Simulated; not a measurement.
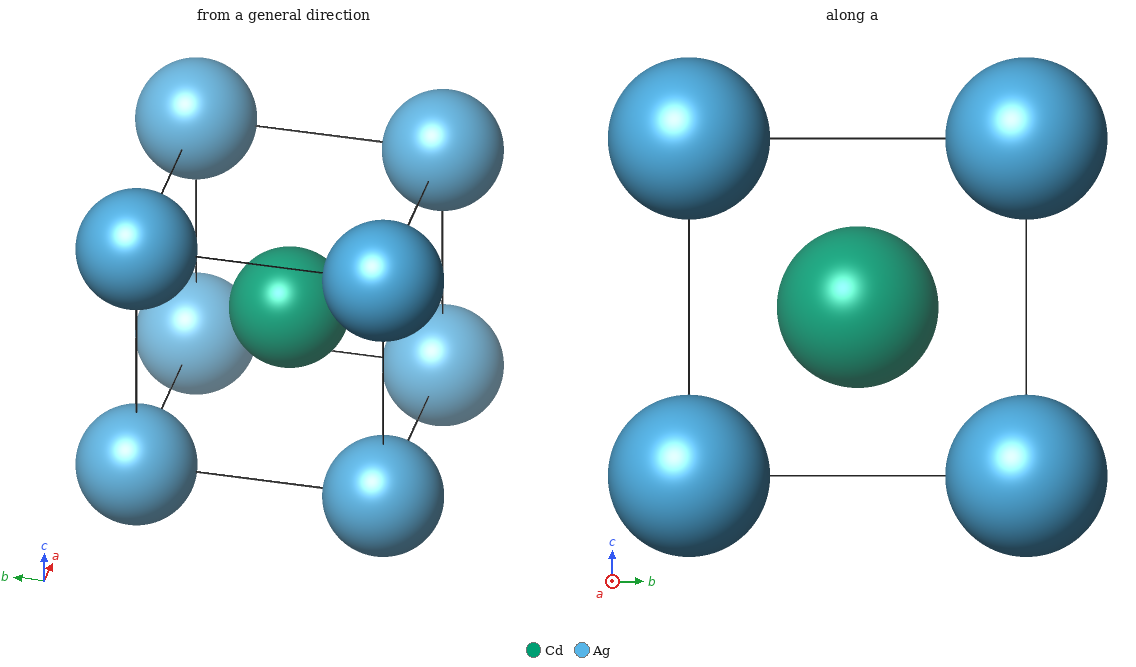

Shown here is a spheres-only view of the crystal, taken from a general direction and along the a axis. The edges of the conventional unit cell are marked.

Unit-cell dimensions: a = 3.26 Å, b = 3.26 Å, c = 3.26 Å, α = 90.00°, β = 90.00°, γ = 90.00°.

Count the atoms and give the formula.

Answer. CdAg. The cell holds 1 Cd, 1 Ag, counting shared atoms by their share.

Space group?

Answer. Pm-3m (No. 221), with Cd on 1b and Ag on 1a.

Which textbook structure type do you recognise?

Answer. Caesium chloride (CsCl, B2) type.

Starting structure: a structure as deposited in the Crystallography Open Database. Earlier steps of the study, as a rule a relaxation of our own, may have changed the cell and positions, so they can lie some per cent off the listed ones. It went into a calculation with the program.

Timing: the LDA elastic-constant run behind this (2 atoms in its input) took 45 s of wall time on one thread of Intel Xeon 6975P-C (Granite Rapids), with a peak memory of 0.55 GiB. The host was shared with other jobs. The program was a development build.
